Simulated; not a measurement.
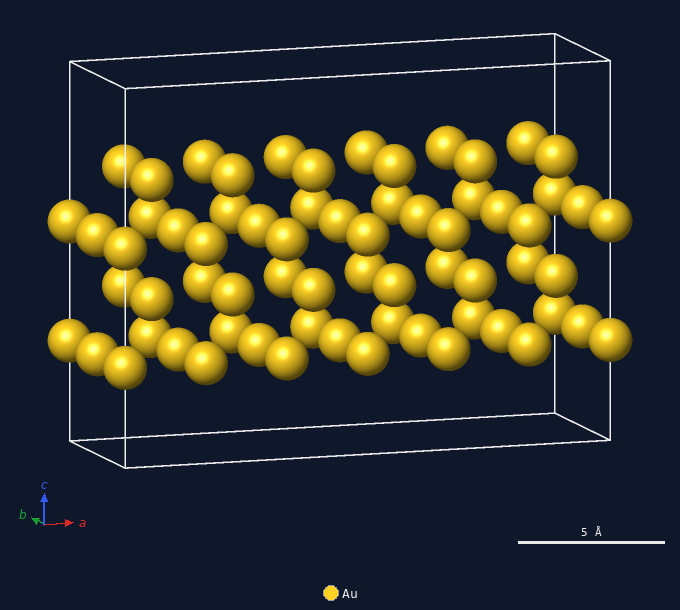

Fig. 1: The starting structure (spheres-only view of the 1 × 2 repeat of the cell, with the vacuum cut short, seen slightly off an axis). An atom can appear more than once, as a periodic image.

**Run report: Au, geometry relaxation (part 1 of 3)**

- system: Au (slab, 24 atoms in the cell)
- method: DFT PBE, scalar-relativistic, plane waves, PAW, no spin polarisation

The structure derives from an entry of the Crystallography Open Database. The input holds or restrains some coordinates. It belongs to a series of runs on one base structure; here: flat (0 0 1) slab.

## Output
```
Engine: dft, x86_64-unknown-linux-gnu
Pseudopotentials: kind: paw
Pseudopotential: Au, paw, valence charge 19, recommended cutoff 420 eV (normal), Au.paw
Functional definition: PBE
  parameter kappa = 0.804
  parameter beta = 0.06672455060314922
  exchange = pbe_x(kappa = kappa, mu = beta*pi^2/3)
  correlation = pbe_c(beta = beta)
Crystal: 24 atoms, lattice volume = 1053.797 Å³
Basis set: ecut = 420 eV, 20437 PW (Γ), exchange–correlation on 240×40×288 points (8 copies of the dense FFT grid, shifted against one another)
Bands: 274, of which v1, the nominal top of the filled ones, is band 228 counted from 1 (227 counted from 0)
Symmetry: 24 space group operations
k-points: 14 of 24
Non-local potential: Au, projectors of the file, l = 0: 3, l = 1: 2, l = 2: 2, l = 3: 1
PAW form: soft (Blöchl's): semilocal exchange-correlation on the pseudo side does not see the compensation charge
PAW one-centre angular grid: Au, 590 points (default); XC on 64 Gauss nodes
Initial density: superposition of atomic densities (neutral atoms: chi_scale 0, normalization atom), corrected by the library's trained network
Initial wavefunctions: pseudopotential atomic-orbital guess
Functional: x = pbe(κ = 0.804, μ = 0.2195149727645171), c = pbe(β = 0.06672455060314922)
SCF iter   1: F=—  HF=-315578.149842 eV  |F-HF|=—  |Δ(HF+E_count)|=         —  Δρ=3.00e-3  dr2=1.12e0  ethr=1.77e-3  p=0.000 e·Å  D=5.26e-6 V/Å  ΔV_dip=-0.00 eV  dr2_dipole=1.04e-7  V_vac-E_F(+/−)=4.75/4.75 eV  ⟨swp⟩=6.6  Hψ=15125  notcnv=0  defer=185
efield: sawtooth ramp at fractional position 0.7073 (placed from the atoms, in the widest stretch of the axis that holds none; the zero of the levels goes with the place), width 0.0400; the density the first Hamiltonian is built on has a dipole p = 0.000 e·Å; the dipole correction subtracts the counter field D = 5.26e-6 V/Å, which shifts the + side's vacuum level by -0.00 eV against the − side's; the planar-averaged density in the ramp window peaks in size at 2.6e-5 e/Å³
preconditioner: auto → LDOS  [metal: Δε(μ)=0.113 eV  Ē_g=8.388 eV  σ=0.100 eV  W_gap=0.49  n_scr=224 (ndim 8)  ℏωp=18.6 eV  f_vac=0.533  D(μ)=6.69/eV (n_scr^D=32)  β→1.0]
SCF iter   2: F=—  HF=-315578.178643 eV  |F-HF|=—  |Δ(HF+E_count)|=   2.88e-2  Δρ=3.17e-3  dr2=7.13e-1  ethr=2.45e-4  p=0.000 e·Å  D=7.19e-5 V/Å  ΔV_dip=-0.00 eV  dr2_dipole=8.71e-6  V_vac-E_F(+/−)=5.24/5.24 eV  ⟨swp⟩=2.0  Hψ=5956  notcnv=0  defer=465
SCF iter   3: F=—  HF=-315578.091790 eV  |F-HF|=—  |Δ(HF+E_count)|=   8.69e-2  Δρ=1.02e-3  dr2=6.96e-2  ethr=1.56e-4  p=0.000 e·Å  D=1.11e-7 V/Å  ΔV_dip=-0.00 eV  dr2_dipole=6.69e-7  V_vac-E_F(+/−)=5.11/5.11 eV  ⟨swp⟩=2.0  Hψ=4207  notcnv=0  defer=465
SCF iter   4: F=—  HF=-315578.089854 eV  |F-HF|=—  |Δ(HF+E_count)|=   1.94e-3  Δρ=2.93e-4  dr2=3.16e-3  ethr=1.53e-5  p=0.000 e·Å  D=1.22e-5 V/Å  ΔV_dip=-0.00 eV  dr2_dipole=1.49e-9  V_vac-E_F(+/−)=5.07/5.07 eV  ⟨swp⟩=2.2  Hψ=5061  notcnv=0  defer=465
SCF iter   5: F=—  HF=-315578.088651 eV  |F-HF|=—  |Δ(HF+E_count)|=   1.20e-3  Δρ=7.94e-5  dr2=1.18e-4  ethr=6.92e-7  p=-0.000 e·Å  D=-7.52e-6 V/Å  ΔV_dip=0.00 eV  dr2_dipole=1.05e-8  V_vac-E_F(+/−)=5.08/5.08 eV  ⟨swp⟩=2.0  Hψ=5595  notcnv=0  defer=406
SCF iter   6: F=—  HF=-315578.088650 eV  |F-HF|=—  |Δ(HF+E_count)|=   1.22e-6  Δρ=2.41e-5  dr2=1.10e-5  ethr=2.59e-8  p=0.000 e·Å  D=5.13e-6 V/Å  ΔV_dip=-0.00 eV  dr2_dipole=4.88e-9  V_vac-E_F(+/−)=5.08/5.08 eV  ⟨swp⟩=3.4  Hψ=7145  notcnv=0  defer=406
SCF iter   7: F=-315578.088652 eV  HF=-315578.088652 eV  |F-HF|=3.71e-7  |Δ(HF+E_count)|=   2.18e-6  Δρ=9.40e-6  dr2=1.20e-6  ethr=2.19e-9  p=-0.000 e·Å  D=-8.70e-7 V/Å  ΔV_dip=0.00 eV  dr2_dipole=2.52e-10  V_vac-E_F(+/−)=5.08/5.08 eV  ⟨swp⟩=15.1  Hψ=19408  notcnv=0
SCF 1 converged in 7 iterations: F = -315578.088652 eV  dr2 = 1.20e-6
  greatest PAW one-centre occupation: 1.000 electrons in one spin orbital (limit 2), on the Au atom at site 11 (counted from 0), in its partial waves of l = 0
relax step   1: F+E_penalty+E_count = -315578.08865161 eV  Δ(F+E_penalty+E_count) = +0.000e0 eV  max|allowed force component| = 1.107e-1 eV/Å  Δτ_max = 0.0000 Å  (7 SCF iters, dr2 threshold 1.00e-5 eV, accepted)
Initial density: handed on by an earlier stage of this run
Initial wavefunctions: those handed on with the density
iter 1 solved again at ethr=8.76e-6 eV; its pass at ethr=3.10e-3 eV (dr2=3.99e-2 eV) is discarded
SCF iter   1: F=—  HF=-315578.102432 eV  |F-HF|=—  |Δ(HF+E_count)|=         —  Δρ=1.60e-3  dr2=3.33e-2  ethr=8.76e-6  p=-0.000 e·Å  D=-2.66e-6 V/Å  ΔV_dip=0.00 eV  dr2_dipole=2.52e-3  V_vac-E_F(+/−)=5.07/5.07 eV  ⟨swp⟩=2.6  Hψ=12322  notcnv=0  defer=512
efield: sawtooth ramp at fractional position 0.7073 (handed on by an earlier solve), width 0.0400; the density the first Hamiltonian is built on has a dipole p = -0.000 e·Å; the dipole correction subtracts the counter field D = -2.66e-6 V/Å, which shifts the + side's vacuum level by +0.00 eV against the − side's; the planar-averaged density in the ramp window peaks in size at 3.3e-6 e/Å³
preconditioner: auto → LDOS  [insulator: Δε(μ)=0.182 eV  Ē_g=8.542 eV  σ=0.100 eV  W_gap=0.68  n_scr=224 (ndim 8)  ℏωp=18.6 eV  f_vac=0.536  D(μ)=6.41/eV (n_scr^D=30)  ε∞_Penn≈5.7  β→1.0]
SCF iter   2: F=—  HF=-315578.106437 eV  |F-HF|=—  |Δ(HF+E_count)|=   4.00e-3  Δρ=1.38e-3  dr2=5.14e-2  ethr=7.31e-6  p=-0.009 e·Å  D=-1.50e-3 V/Å  ΔV_dip=0.03 eV  dr2_dipole=1.88e-3  V_vac-E_F(+/−)=5.11/5.08 eV  ⟨swp⟩=2.1  Hψ=5681  notcnv=0  defer=512
SCF iter   3: F=—  HF=-315578.095445 eV  |F-HF|=—  |Δ(HF+E_count)|=   1.10e-2  Δρ=2.20e-4  dr2=5.68e-4  ethr=7.31e-6  p=0.005 e·Å  D=8.93e-4 V/Å  ΔV_dip=-0.02 eV  dr2_dipole=7.03e-5  V_vac-E_F(+/−)=5.06/5.08 eV  ⟨swp⟩=2.0  Hψ=5673  notcnv=0  defer=512
SCF iter   4: F=—  HF=-315578.094670 eV  |F-HF|=—  |Δ(HF+E_count)|=   7.75e-4  Δρ=7.31e-5  dr2=8.95e-5  ethr=1.24e-7  p=0.007 e·Å  D=1.15e-3 V/Å  ΔV_dip=-0.02 eV  dr2_dipole=9.53e-7  V_vac-E_F(+/−)=5.05/5.08 eV  ⟨swp⟩=3.0  Hψ=7189  notcnv=0  defer=513
SCF iter   5: F=—  HF=-315578.094651 eV  |F-HF|=—  |Δ(HF+E_count)|=   1.85e-5  Δρ=1.58e-5  dr2=3.06e-6  ethr=1.96e-8  p=0.007 e·Å  D=1.22e-3 V/Å  ΔV_dip=-0.02 eV  dr2_dipole=8.76e-8  V_vac-E_F(+/−)=5.05/5.08 eV  ⟨swp⟩=2.1  Hψ=5382  notcnv=0  defer=513
iter 6 did not close the SCF: its close was put off until two iterations running show no level that it waits for move by more than its bar (scf_convergence_deferred on its scf_iter line)
SCF iter   6: F=-315578.094652 eV  HF=-315578.094652 eV  |F-HF|=3.95e-7  |Δ(HF+E_count)|=   7.71e-7  Δρ=6.52e-6  dr2=6.76e-7  ethr=1.68e-10  p=0.007 e·Å  D=1.29e-3 V/Å  ΔV_dip=-0.03 eV  dr2_dipole=8.65e-8  V_vac-E_F(+/−)=5.05/5.08 eV  ⟨swp⟩=13.6  Hψ=19136  notcnv=0
iter 7 did not close the SCF: its close was put off until two iterations running show no level that it waits for move by more than its bar (scf_convergence_deferred on its scf_iter line)
SCF iter   7: F=-315578.094652 eV  HF=-315578.094652 eV  |F-HF|=1.84e-8  |Δ(HF+E_count)|=   9.37e-9  Δρ=1.68e-6  dr2=2.53e-8  ethr=1.48e-10  p=0.008 e·Å  D=1.31e-3 V/Å  ΔV_dip=-0.03 eV  dr2_dipole=3.40e-9  V_vac-E_F(+/−)=5.05/5.08 eV  ⟨swp⟩=4.7  Hψ=13690  notcnv=0
SCF iter   8: F=-315578.094652 eV  HF=-315578.094652 eV  |F-HF|=2.27e-9  |Δ(HF+E_count)|=   2.85e-8  Δρ=6.63e-7  dr2=5.68e-9  ethr=5.55e-12  p=0.008 e·Å  D=1.32e-3 V/Å  ΔV_dip=-0.03 eV  dr2_dipole=5.28e-10  V_vac-E_F(+/−)=5.05/5.08 eV  ⟨swp⟩=3.4  Hψ=10545  notcnv=0
SCF 2 converged in 8 iterations: F = -315578.094652 eV  dr2 = 5.68e-9
relax step   2: F+E_penalty+E_count = -315578.09465225 eV  Δ(F+E_penalty+E_count) = -6.001e-3 eV  max|allowed force component| = 7.652e-2 eV/Å  Δτ_max = 0.0617 Å  (8 SCF iters, dr2 threshold 7.65e-7 eV, accepted)
SCF iter   1: F=—  HF=-315578.101467 eV  |F-HF|=—  |Δ(HF+E_count)|=         —  Δρ=6.96e-4  dr2=5.41e-3  ethr=1.39e-5  p=0.008 e·Å  D=1.32e-3 V/Å  ΔV_dip=-0.03 eV  dr2_dipole=9.76e-5  V_vac-E_F(+/−)=5.06/5.08 eV  ⟨swp⟩=3.0  Hψ=8149  notcnv=0  defer=515
efield: sawtooth ramp at fractional position 0.7073 (handed on by an earlier solve), width 0.0400; the density the first Hamiltonian is built on has a dipole p = 0.008 e·Å; the dipole correction subtracts the counter field D = 1.32e-3 V/Å, which shifts the + side's vacuum level by -0.03 eV against the − side's; the planar-averaged density in the ramp window peaks in size at 4.8e-6 e/Å³
preconditioner: auto → LDOS  [insulator: Δε(μ)=0.165 eV  Ē_g=8.529 eV  σ=0.100 eV  W_gap=0.65  n_scr=224 (ndim 8)  ℏωp=18.6 eV  f_vac=0.536  D(μ)=6.51/eV (n_scr^D=30)  ε∞_Penn≈5.7  β→1.0]
SCF iter   2: F=—  HF=-315578.102468 eV  |F-HF|=—  |Δ(HF+E_count)|=   1.00e-3  Δρ=6.10e-4  dr2=1.07e-2  ethr=1.19e-6  p=0.013 e·Å  D=2.27e-3 V/Å  ΔV_dip=-0.05 eV  dr2_dipole=9.68e-4  V_vac-E_F(+/−)=5.03/5.08 eV  ⟨swp⟩=2.3  Hψ=6915  notcnv=0  defer=515
SCF iter   3: F=—  HF=-315578.100319 eV  |F-HF|=—  |Δ(HF+E_count)|=   2.15e-3  Δρ=1.24e-4  dr2=2.70e-4  ethr=1.19e-6  p=0.004 e·Å  D=7.59e-4 V/Å  ΔV_dip=-0.02 eV  dr2_dipole=3.41e-8  V_vac-E_F(+/−)=5.07/5.08 eV  ⟨swp⟩=2.0  Hψ=5677  notcnv=0  defer=515
SCF iter   4: F=—  HF=-315578.100265 eV  |F-HF|=—  |Δ(HF+E_count)|=   5.38e-5  Δρ=5.61e-5  dr2=5.94e-5  ethr=5.93e-8  p=0.005 e·Å  D=8.82e-4 V/Å  ΔV_dip=-0.02 eV  dr2_dipole=1.92e-6  V_vac-E_F(+/−)=5.06/5.08 eV  ⟨swp⟩=3.0  Hψ=6940  notcnv=0  defer=515
SCF iter   5: F=—  HF=-315578.099576 eV  |F-HF|=—  |Δ(HF+E_count)|=   6.89e-4  Δρ=8.73e-6  dr2=8.94e-7  ethr=1.30e-8  p=0.005 e·Å  D=8.48e-4 V/Å  ΔV_dip=-0.02 eV  dr2_dipole=1.57e-9  V_vac-E_F(+/−)=5.06/5.08 eV  ⟨swp⟩=2.1  Hψ=5170  notcnv=0  defer=515
SCF iter   6: F=—  HF=-315578.099576 eV  |F-HF|=—  |Δ(HF+E_count)|=   2.79e-7  Δρ=2.60e-6  dr2=1.46e-7  ethr=1.96e-10  p=0.005 e·Å  D=8.34e-4 V/Å  ΔV_dip=-0.02 eV  dr2_dipole=5.36e-9  V_vac-E_F(+/−)=5.06/5.08 eV  ⟨swp⟩=3.1  Hψ=7662  notcnv=0  defer=515
SCF iter   7: F=-315578.099576 eV  HF=-315578.099576 eV  |F-HF|=9.31e-10  |Δ(HF+E_count)|=   1.23e-8  Δρ=6.61e-7  dr2=6.43e-9  ethr=2.19e-11  p=0.005 e·Å  D=8.21e-4 V/Å  ΔV_dip=-0.02 eV  dr2_dipole=1.84e-11  V_vac-E_F(+/−)=5.06/5.08 eV  ⟨swp⟩=12.4  Hψ=17500  notcnv=0
SCF 3 converged in 7 iterations: F = -315578.099576 eV  dr2 = 6.43e-9
relax step   3: F+E_penalty+E_count = -315578.09957562 eV  Δ(F+E_penalty+E_count) = -4.923e-3 eV  max|allowed force component| = 1.471e-3 eV/Å  Δτ_max = 0.0266 Å  (7 SCF iters, accepted)
```

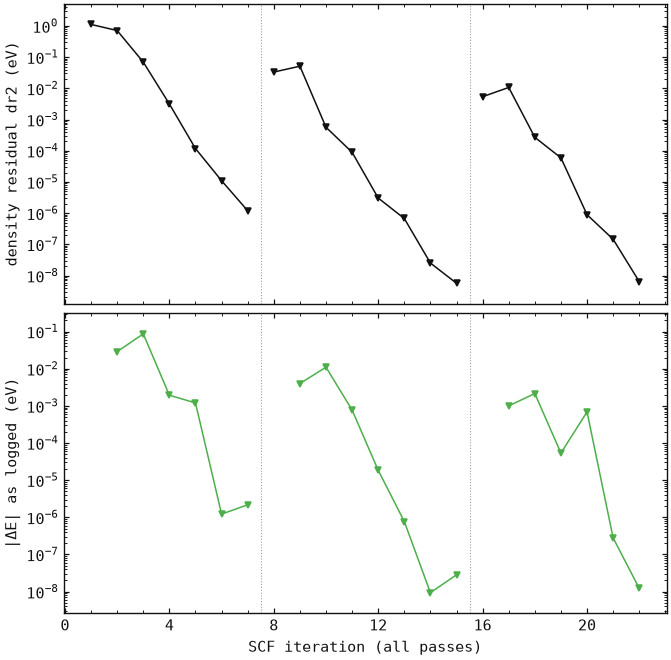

Fig. 2: Convergence of the self-consistent field: density residual dr2 and size of the energy change against the SCF iteration. The dotted lines part the SCF passes of the relaxation: geometry steps, rejected trials and re-solves on a re-selected basis. The passes take 7, 8 and 7 iterations.

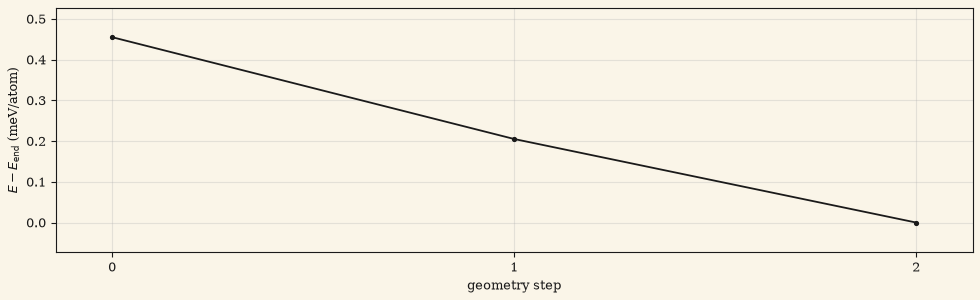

Fig. 3: Progress of the restrained relaxation, step by step (the first geometry is step 0 here and step 1 in the log).

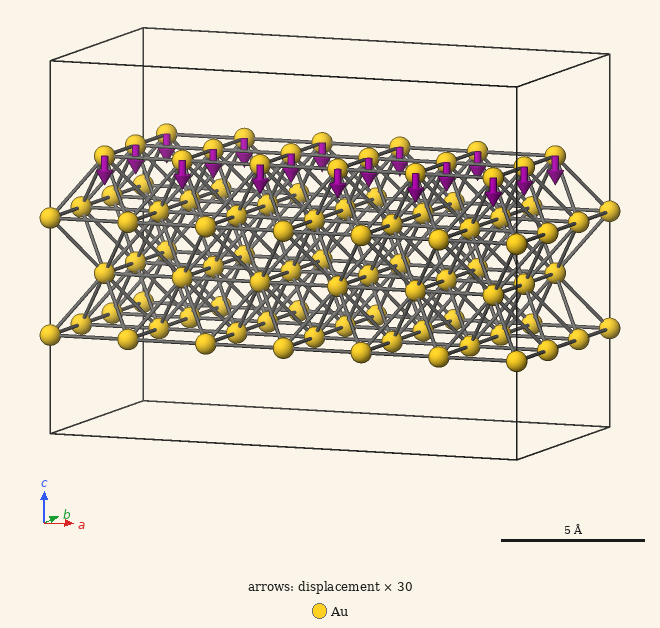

Fig. 4: The starting structure with the displacements as pink arrows, magnified 30 times (ball-and-stick view of the 1 × 3 repeat of the cell, with the vacuum cut short, seen slightly off an axis). Over 2 geometry steps the energy falls by 0.5 meV per atom. The largest force component left free by the constraints goes from 0.11 to 0.0015 eV/Å. The largest moves, 0.035 Å, are those of Au14, Au16, Au18, Au20, Au22 and Au24. The lattice vectors keep their values. Distances before and after: Au13–Au14 2.940 → 2.918 Å. (Atoms are counted from 1 in the order of the input.)

```
SCF converged after 7 iterations
Free energy (F): -315578.099576 eV
Harris-Foulkes:  -315578.099576 eV  (|F-HF|=9.31e-10)
Internal energy: -315578.066989 eV  (E = F + TS)
E sigma→0 (E₀):  -315578.083282 eV
Entropy (-TS):   -0.032587 eV (-1.358 meV/atom)
Fermi energy:    4.827339 eV
Dipole field:    D = 0.000819 V/Å  (p = 0.004768 e·Å, saw-weighted, corrected)
Work function:   Φ+ = 5.0637 eV   Φ− = 5.0803 eV
Levels:          The Fermi level and band energies are counted from a zero that moves with the ramp; work functions are not
--- Per-component energies (eV) ---
  E_band       = -11936.567746
  E_kinetic    = 14494.386221
  E_local      = -487129.399859  (includes V_loc(G=0)·N_el)
  E_nonlocal   = 1790.335838
  E_hartree    = 237086.590197
  E_xc         = -5450.578316
  E_vxc        = -6574.732202  (∫ρ·V_xc dr)
  E_paw        = -232968.062770  (= ΣΔE_a)
  E_vpaw       = -8690.405775  (= ΣTr[D̂ρ^β])
  E_aug_tail   = 0.033780  (compensation charges beyond the density's cutoff)
  E_efield     = 0.000002  (sawtooth field / dipole correction)
  E_vefield    = 0.003663  (∫n·V_field dr)
  E_ewald      = 156598.627919
  E_smearing   = -0.032587  (= −TS)
  E_closure    = 0.000000  (closes the sum)
  Σ components = -315578.099576   (vs F -315578.099576, Δ=0.00e0)
```

Time and hardware: a run of the PBE relaxation behind this (24 atoms in its input) took 13 min of wall time on 4 threads of Intel Xeon at 2.5 GHz (Skylake/Cascade Lake), with a peak memory of 6.3 GiB. Launch command: `dft run input.yaml --threads 4 --pin off --max-ram 11264MiB --backend cpu --events-out ev --progress --plain --runs-dir out`. The host was shared, so the time is rough. The program was a development build.
